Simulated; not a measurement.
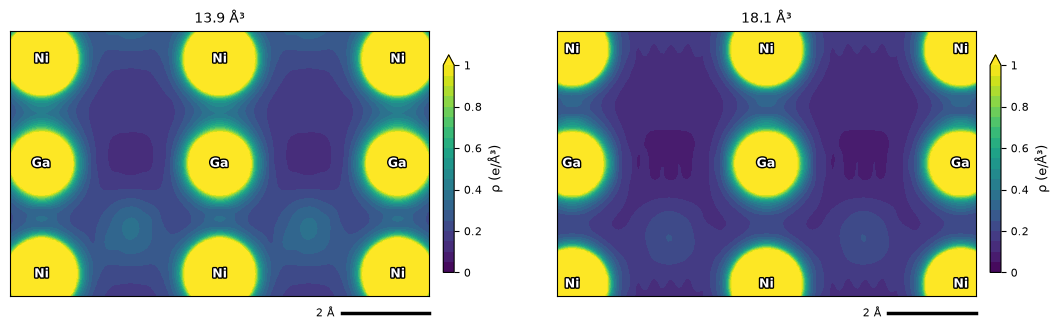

Ga$_{3}$Ni$_{2}$. The valence pseudo-density of cells scaled evenly to different volumes (given per atom above each panel), on the (010) plane of each (indices in the axes of the cell below), at one length scale and on one colour scale.

The program warned that a starting moment wasn't kept; spin-polarised, but the moments vanished.

Level of theory: DFT PBEsol, scalar-relativistic, plane waves, PAW.

In a PAW calculation such maps are meaningful between the atoms, not at the nuclei.

The largest cell:

```
CELL_PARAMETERS angstrom
4.42014 0.00000 0.00000
-2.21007 3.82795 0.00000
0.00000 0.00000 5.33691
ATOMIC_POSITIONS crystal
Ga 0.00000 0.00000 0.00000
Ga 0.33333 0.66667 0.62500
Ga 0.66667 0.33333 0.37500
Ni 0.33333 0.66667 0.13800
Ni 0.66667 0.33333 0.86200
```

| volume (Å³/atom) | Ga–Ni contact in the plane (Å) | ρ at its midpoint (e/Å³) | pressure (GPa) | 
| --- | --- | --- | --- |
| 13.89 | 2.381 | 0.408 | −3.7 | 
| 15.56 | 2.473 | ? | ? | 
| 18.06 | 2.599 | 0.303 | −19.6 | 

What values belong in the row with question marks?

Answer. Over the known rows ln ρ falls by 1.36 per Å of Ga–Ni distance (the line through the two), which gives 0.360 e/Å³ at 2.473 Å; the calculation gives 0.365 e/Å³. For the pressure, a straight line in volume between the neighbouring rows gives −10.1 GPa; the calculation gives −14.2, lower because pressure rises ever faster on compression.

Cost: 3 timed runs behind this (PBEsol single point; inputs of 5 atoms) needed 1.9 to 2.7 min of wall time each, on one thread of Arm Neoverse V2. Launch command: `dft run input.yaml --threads 1 --pin off --max-ram 2560MiB --backend cpu --events-out ev --progress --plain --runs-dir out`. The hosts were shared, so the times are rough. The program was a development build.
